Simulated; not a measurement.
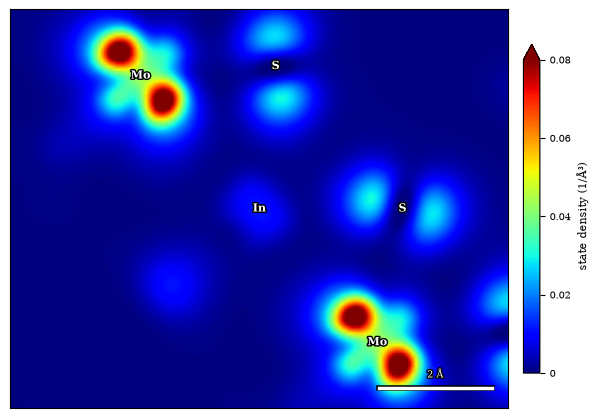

The picture shows: In on a molybdenum site in MoS2 (48-site supercell, relaxed). Density of the Kohn–Sham states between +0.07 and +0.43 eV from the Fermi level (set midway between the highest filled and lowest empty level), scaled to one electron: a map on a plane through the defect site (centre) and two of its neighbours; periodic copies of the defect may show near the edges.

Host space group R3m; k mesh 2×1×1, Gaussian smearing of 0.05 eV; spin-polarised. Periodic copies of the defect are only 6.3 Å apart, so its states may overlap. The defect started at one place with small seeded moments; other sites and spin states weren't tried.

Method: DFT PBE, scalar-relativistic, plane waves, PAW.

In a PAW calculation such maps are meaningful between the atoms, not at the nuclei.

> Describe this state.

The summed density of these states is localised: about 75 % of it stands above the even share that like atoms far from the site hold, and about 35 % lies on the seven atoms within 2.6 Å of the site, out of 48. The largest shares are on one Mo atom 3.2 Å from the site (15 %), four S atoms 2.5 Å from the site (25 % together) and two Mo atoms 3.3 Å from the site (10 % together).
Shares are sums over atomic cells sized by the Bader volumes.
Projected on a minimal set of atomic orbitals, a measure other than the cells, its character is Mo 4d (50 %) and S 3p (45 %).
The window holds 3 spin-orbitals, empty.
The perfect supercell's gap on this k mesh is 1.0 eV (semilocal functionals narrow gaps, and a coarse mesh can miss the band edges).

Cost: 4 timed runs behind this (inputs of 48 atoms) needed 12 s to 6.1 min of wall time each, on 4 threads of Arm Neoverse N1. Launch command: `dft run input.yaml --threads 4 --pin off --max-ram 10240MiB --backend cpu --events-out ev --progress --plain --runs-dir out`. The hosts were shared, so the times are rough. The program was a development build.
